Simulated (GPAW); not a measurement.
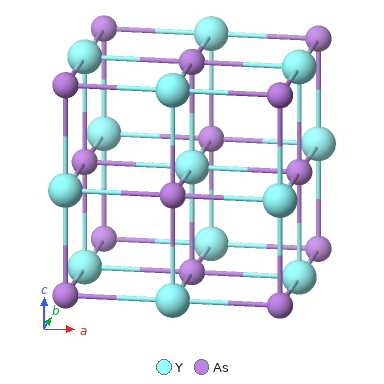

System: YAs, space group Fm-3m (No. 225). The picture shows the conventional cell.

Structure:
```cif
data_structure
_symmetry_space_group_name_H-M 'P 1'
_symmetry_Int_Tables_number 1
_cell_length_a 4.1083
_cell_length_b 4.1083
_cell_length_c 4.1083
_cell_angle_alpha 60.000
_cell_angle_beta 60.000
_cell_angle_gamma 60.000
_cell_volume 49.03
loop_
_atom_site_label
_atom_site_type_symbol
_atom_site_fract_x
_atom_site_fract_y
_atom_site_fract_z
_atom_site_occupancy
Y1 Y 0.50000 0.50000 0.50000 1
As1 As 0.00000 0.00000 0.00000 1
```

Computed with GPAW 26.7.0: PAW DFT in plane waves, on a grid or in atomic orbitals, no spin polarisation; energies at scaled volumes of the given cell, shape and fractions fixed, counted from the fit's minimum, third-order Birch-Murnaghan fit. Level: BLYP.

- k mesh: 6×6×6
- occupations: Fermi–Dirac
- smearing width: 0.05 eV
- potentials: PAW data sets made by gpaw setup for the functional
- wave cutoff: 600 eV
- program settings: basis pw

What does the calculation give for the energy and pressure against volume? The volume takes the values 23.04, 23.53, 24.03, 24.52, 25.01, 25.50, 25.99 Å³/atom.

A third-order Birch–Murnaghan fit gives V0 = 25.83 Å³/atom, B0 = 70.7 GPa and B′ = 4.0. The energy falls from 80.29 meV/atom at volume 23.04 Å³/atom to 0.20 meV/atom at 25.99 Å³/atom. The pressure falls from 10.09 GPa at volume 23.04 Å³/atom to −0.46 GPa at 25.99 Å³/atom, and changes sign near 25.82 Å³/atom.

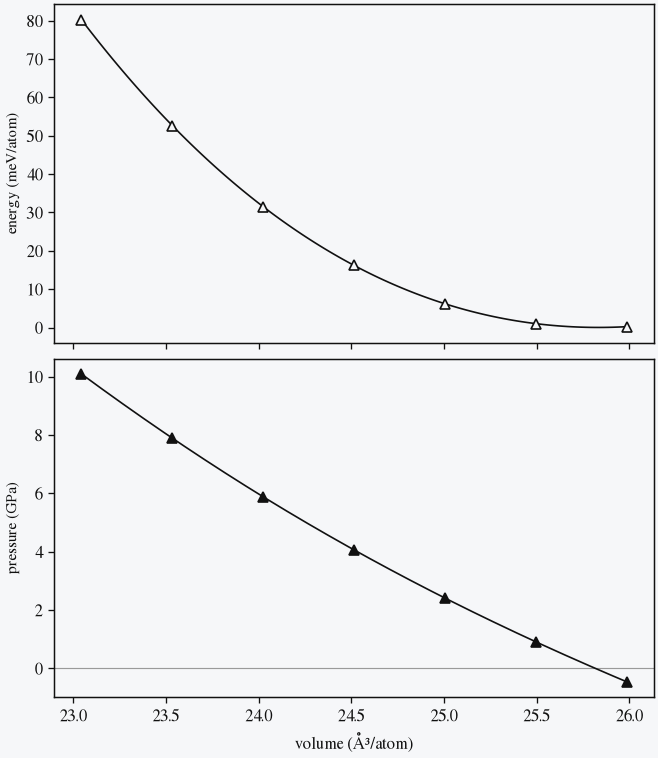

Time and hardware: the BLYP equation of state behind this (2 atoms in its input) took 62 s on one thread of Arm Neoverse V1. The host was shared with other jobs, which can slow a run.
